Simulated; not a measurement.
## Electronic structure of Al$_{3}$Ni in real space

Input file:

```
crystal:
  lattice:
    - [6.55890518, 0.0, 0.0]
    - [0.0, 7.30433827, 0.0]
    - [0.0, 0.0, 4.77057136]
  atoms:
    - { symbol: Al, position: [0.01038413, 0.25, 0.91571248] }
    - { symbol: Al, position: [0.17132076, 0.44389873, 0.36380374] }
    - { symbol: Al, position: [0.17132076, 0.05610127, 0.36380374] }
    - { symbol: Al, position: [0.32867924, 0.55610127, 0.86380374] }
    - { symbol: Al, position: [0.67132076, 0.44389873, 0.13619626] }
    - { symbol: Al, position: [0.82867924, 0.94389873, 0.63619626] }
    - { symbol: Al, position: [0.67132076, 0.05610127, 0.13619626] }
    - { symbol: Al, position: [0.82867924, 0.55610127, 0.63619626] }
    - { symbol: Al, position: [0.32867924, 0.94389873, 0.86380374] }
    - { symbol: Al, position: [0.51038413, 0.25, 0.58428752] }
    - { symbol: Al, position: [0.98961587, 0.75, 0.08428752] }
    - { symbol: Al, position: [0.48961587, 0.75, 0.41571248] }
    - { symbol: Ni, position: [0.87107884, 0.25, 0.44428404] }
    - { symbol: Ni, position: [0.37107884, 0.25, 0.05571596] }
    - { symbol: Ni, position: [0.12892116, 0.75, 0.55571596] }
    - { symbol: Ni, position: [0.62892116, 0.75, 0.94428404] }
basis:
  ecutwfc: 420
kpoints:
  mp_grid: { grid: [6, 6, 8] }
hamiltonian:
  xc: pbesol
scf:
  occupations: { method: gaussian, width: 0.1 }
output:
  forces: true
  stress: true
  eigenvalues: true
  write_density: true
  write_potential: true
  elf: true
  volumetric_format: npy
relax:
  adjacent_minimum: "off"
  f_tol: 0.005
  max_steps: 80
  cell: { stress_tol: 0.05 }
```

Launched as:

```sh
dft run input.yaml --threads 4 --pin off --max-ram 10240MiB --backend cpu --events-out ev --progress --plain --runs-dir out
```

Below, planes, directions and counts refer to the conventional cell (a = 6.59 Å, b = 7.32 Å, c = 4.76 Å, α = 90.00°, β = 90.00°, γ = 90.00°).

The fields are those of the run's last geometry, not of the input's.

Space group Pnma; a cell that goes back to a database of computed crystals (as listed there, or changed since), not necessarily the ambient phase; computed without spin polarisation.

All numbers below come from DFT PBEsol, scalar-relativistic, plane waves, PAW.

In a PAW calculation such maps are meaningful between the atoms, not at the nuclei.

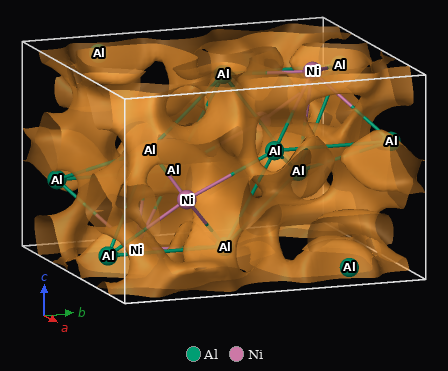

Figure 1. Isosurface of the ELF at 0.55 (orange), seen slightly off an axis. Core shells and regions of very low density are left out. Sticks mark near contacts.

Identify the bonds, lone pairs and shells in this picture.

Answer. At this value the surface marks out one network that runs through the whole crystal, counted in one cell of 16 atoms. Any copies at cell faces, edges or corners count once.


Al–Ni (2.43 Å): the ELF peaks at about 0.65 between the atoms. Al–Al (2.72 Å): the ELF is about 0.60 at the midpoint.

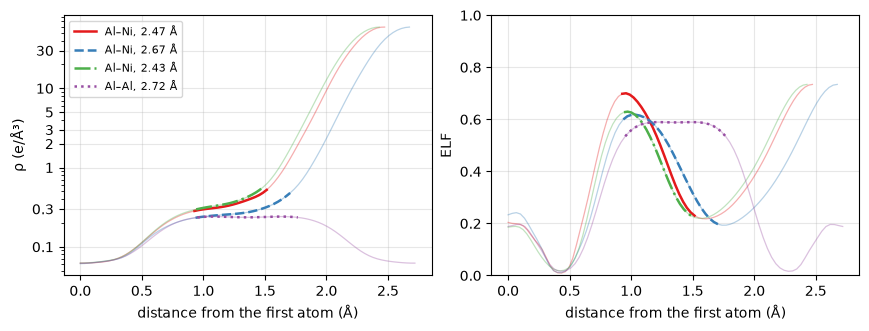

Figure 2. Valence charge density (pseudo) and ELF along straight lines between neighbouring atoms. Thin, pale parts lie inside the atomic spheres.

Compare the contacts.

Answer. Al–Ni (2.47 Å): the density is about 0.34 e/Å³ at the midpoint; the ELF peaks at about 0.70 between the atoms.
Al–Ni (2.67 Å): ρ at the midpoint is about 0.27 e/Å³; the ELF is about 0.45 at the midpoint.
Al–Ni (2.43 Å): the density is about 0.36 e/Å³ at the midpoint; the ELF peaks at about 0.65 between the atoms.
Al–Al (2.72 Å): ρ is about 0.24 e/Å³ halfway; the ELF is about 0.60 at the midpoint.

Does the calculation make it a metal, or give it a gap?

Answer. It is metallic or semimetallic at this level of theory: no gap opens.

Timing: the PBEsol cell relaxation behind this (16 atoms in its input) needed 2.9 min (wall time) on 4 threads of AMD EPYC 7R43 (Zen 3), with a peak memory of 1.4 GiB. The host was shared, and the program was a development build.
